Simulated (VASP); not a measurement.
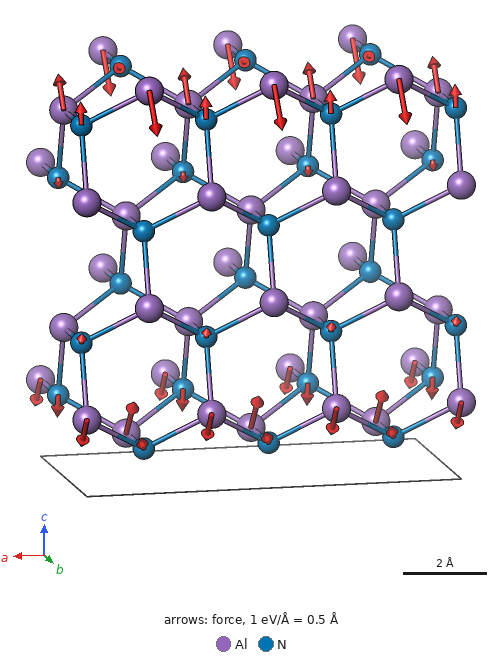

Starting geometry of a slab of composition AlN with the computed forces as red arrows. A ball-and-stick model of the 3 × 1 repeat of the cell, outlined in the plane, without the vacuum (origin shifted), seen from a free direction.

The run lets the atoms move in a fixed cell.

The calculation used VASP 6.6.1, Kohn-Sham DFT of a periodic cell, PBEsol, VASP PAW PBE potentials, recommended.

Input file:
```
PREC = Accurate
ENCUT = 520
EDIFF = 1E-7
ISMEAR = 0
SIGMA = 0.05
LREAL = False
LASPH = True
NELM = 100
ALGO = Normal
ISIF = 2
LWAVE = False
LCHARG = False
LDIPOL = True
IDIPOL = 3
DIPOL = 0.5 0.5 0.500
GGA = PS
IBRION = 2
NSW = 100
EDIFFG = -0.015
KPAR = 8
```

Launched with:
```bash
cat potpaw_PBE.64/Al/POTCAR potpaw_PBE.64/N/POTCAR > POTCAR
mpirun -np 8 vasp_std > vasp.out
```

**Is this structure relaxed? If not, where do the atoms go?**

It isn't relaxed: the largest force vector, on Al atoms, is 2.60 eV/Å. The final displacements follow the starting forces only in part (cosine between the two patterns 0.83). Over 19 geometry steps the energy falls by 0.968 eV per cell of the calculation. Largest force component: 1.9 eV/Å at the start, 0.01 eV/Å at the end. The largest moves relative to the structure's centre, 0.29 Å, are those of Al atoms. By element the largest moves are Al 0.29 Å, N 0.04 Å. The cell doesn't change. Some distances before and after: Al–N 1.893 → 1.770 Å, Al–N 1.894 → 1.961 Å, Al–N 1.894 → 1.833 Å, Al–N 1.894 → 1.877 Å. Among the angles between lasting bonds that change: Al–N–Al 110.5° → 101.3°, N–Al–N 108.4° → 116.5°, N–Al–N 110.5° → 115.5°.

Time and hardware: the PBEsol relaxation behind this (16 atoms in its input) took 19 min on 8 MPI ranks of Intel Xeon Platinum 8259CL (Skylake/Cascade Lake). The host was shared with other jobs.
